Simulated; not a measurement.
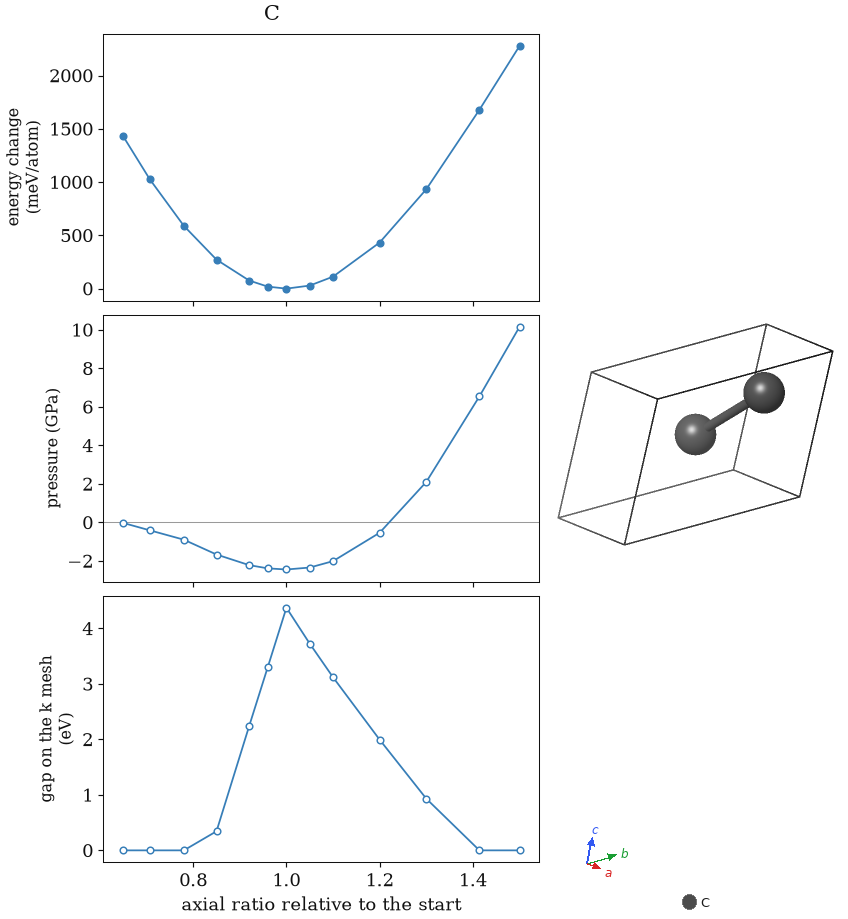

Method: deformation of a crystal at fixed volume, lengths along the axis scaled against those across it, fractional coordinates fixed, by plane-wave density functional theory with PAW datasets, free energies less that of the undisturbed cell, pressure positive in compression; scalar-relativistic. Level: r2SCAN, no spin polarisation.

```
       setting                              value
   wave cutoff                             500 eV
        k mesh                           12×12×12
   occupations                           Gaussian
smearing width                            0.05 eV
       k shift             (0, 0, 0) (mesh steps)
         start                           as given
          path                         tetragonal
axis direction  (0, 0, 1) (Cartesian unit vector)
```

The given structure:
```yaml
crystal:
  lattice:
    - [0.00000, 1.78340, 1.78340]
    - [1.78340, 0.00000, 1.78340]
    - [1.78340, 1.78340, 0.00000]
  atoms:
    - { symbol: C, position: [0.50000, 0.50000, 0.50000] }
    - { symbol: C, position: [0.75000, 0.75000, 0.75000] }
```

Caption: Energy change, pressure and gap on the k mesh against relative axial ratio for C, space group Fd-3m (No. 227). The cell is drawn beside the plot.

The energy change is 1428 meV/atom at relative axial ratio 0.650 and 2277 meV/atom at 1.500; the lowest computed point is at relative axial ratio 1.000 (0 meV/atom). The pressure goes from 0.0 GPa at relative axial ratio 0.650 to 10.2 GPa at 1.500, not monotonically, with a low of −2.4 GPa at 1.000, and changes sign near 1.22. The gap on the k mesh is closed at 5 of the 13 points and is largest, 4.372 eV, at 1.000.

Note: gap closes along the scan on a mesh chosen for the insulator; reference crystal is not relaxed.

Cost: 13 of the runs behind this (r2SCAN single point; inputs of 2 atoms) needed 1.7 to 4.7 s of wall time each (median 2.8 s), on one thread of Intel Xeon Platinum 8259CL (Skylake/Cascade Lake). Launch command: `dft run input.yaml --threads 1 --pin off --max-ram 2560MiB --backend cpu --events-out ev --progress --plain --runs-dir out`. The hosts were shared with other jobs. The program was a development build.
